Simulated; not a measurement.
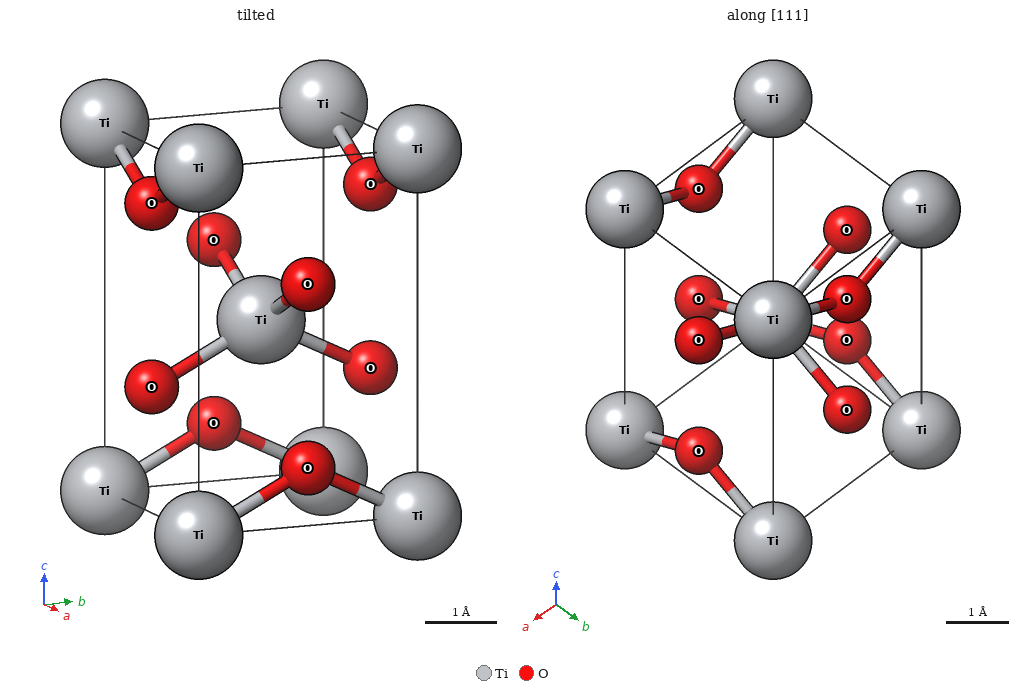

Ball-and-stick drawing of the structure, looking slightly off an axis and along [111]. Atoms at the boundary of the conventional unit cell (the box) are drawn once for each face, edge or corner they touch.

- The formula is TiO$_{2}$.
- The symmetry is that of P4_2/nmc (No. 137), on a primitive tetragonal lattice.
- It has 6 atoms to the cell (2 Ti, 4 O).
- Taking every contact within bonding distance, one finds Ti 4 and O 2. Some metal-metal contacts may not be counted.

The structure comes from a structure listed in the Materials Project, with elements exchanged, so it need not be a known form of the compound. Earlier steps of the study may have refined or changed the cell and positions. The program was used for an electronic-structure calculation on it.

Timing: the run behind this (12 atoms in its input, 2 SCF iterations) needed 27 s on 2 threads of Intel Xeon Platinum 8488C (Sapphire Rapids), with a peak memory of 0.56 GiB. The host was shared, so the time is rough. The program was a development build.
